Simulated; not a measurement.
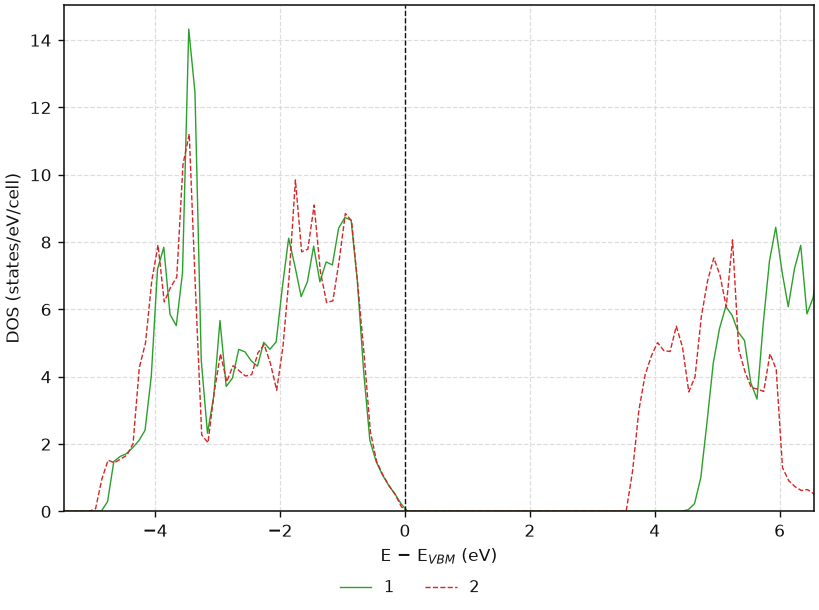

Total densities of states of rutile-type ZrO2, space group P4_2/mnm (No. 136), 6 atoms in the cell (a = 4.868 Å, c = 3.259 Å (tetragonal axes)), by two methods on the same cell. Each is counted from its own valence-band top.

Q: Which curve is which? The methods: PBEsol+U (6 eV), PBEsol.

A: 1 is PBEsol+U (6 eV); 2 is PBEsol. PBEsol+U (6 eV) gives a gap of 4.46 eV and PBEsol gives a gap of 3.55 eV.

Settings. PBEsol+U (6 eV): Zr d U = 6 eV, built-in PAW, no spin polarisation, no spin-orbit coupling, 5×5×6 k mesh in the self-consistent step, 420 eV cutoff, Fermi-Dirac smearing of 0.05 eV. PBEsol: built-in PAW, no spin polarisation, no spin-orbit coupling, 5×5×6 k mesh in the self-consistent step, 420 eV cutoff, Fermi-Dirac smearing of 0.05 eV.

Gaps are the smallest over all k points computed. The cell is at −3 GPa in PBEsol and 4 GPa in PBEsol+U (6 eV). Odd divisions of the mesh miss points on the zone boundary, where band edges often lie, so the gap on the mesh can be too wide. The PAW data sets were made with another functional. The usual form of ZrO2 is monoclinic. LDA, GGA and most meta-GGA functionals understate gaps.

Timing: of two timed runs behind this (inputs of 6 atoms), the shorter took 4.1 s of wall time and the longer 5.6 s, on 2 threads of Arm Neoverse V2. Launch command: `dft run input.yaml --threads 2 --pin off --max-ram 5632MiB --backend cpu --events-out ev --progress --plain --runs-dir out`. The hosts were shared, and the program was a development build.
